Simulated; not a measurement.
Cell and atoms:

```yaml
crystal:
  lattice:
    - [3.90775, 0.00000, 0.00000]
    - [0.00000, 4.06000, 0.00000]
    - [0.00000, 0.00000, 4.21225]
  atoms:
    - { symbol: Ti, position: [0.00000, 0.00000, 0.00000] }
    - { symbol: Ti, position: [0.00000, 0.50000, 0.50000] }
    - { symbol: Ti, position: [0.50000, 0.00000, 0.50000] }
    - { symbol: Ti, position: [0.50000, 0.50000, 0.00000] }
```

### Summarise the structure in words.

The element is titanium. The atoms follow space group Fmmm (No. 69); the Bravais lattice is face-centred orthorhombic. The cell holds four atoms. Ti is linked to twelve Ti in a cuboctahedral arrangement at 2.82 to 2.93 Å. The bonds build a three-dimensional framework.

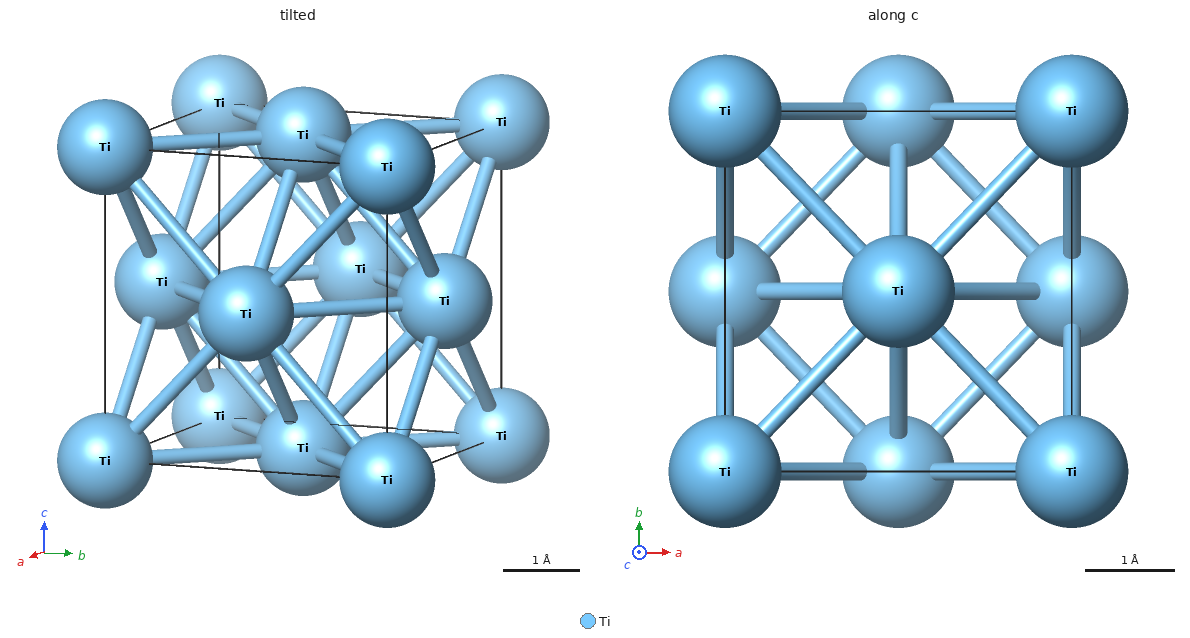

View slightly off an axis and along the c axis, drawn as a ball-and-stick model. The edges of the conventional unit cell are marked.

The initial geometry was a structure as deposited in the Crystallography Open Database. The cell was then strained or its atoms displaced on purpose. It went into a calculation with the program.

At this level of theory the run's own cell isn't at rest (compressed, at 5 GPa), so its distances can differ from those at equilibrium, the more so the softer the solid.

The r2SCAN single point behind this took 43 s (wall time) on one thread of Intel Xeon at 2.5 GHz (Skylake/Cascade Lake), with a peak memory of 0.61 GiB. Command: `dft run input.yaml --threads 1 --pin off --max-ram 2560MiB --backend cpu --events-out ev --progress --plain --runs-dir out`. The host was shared with other jobs. The program was a development build.
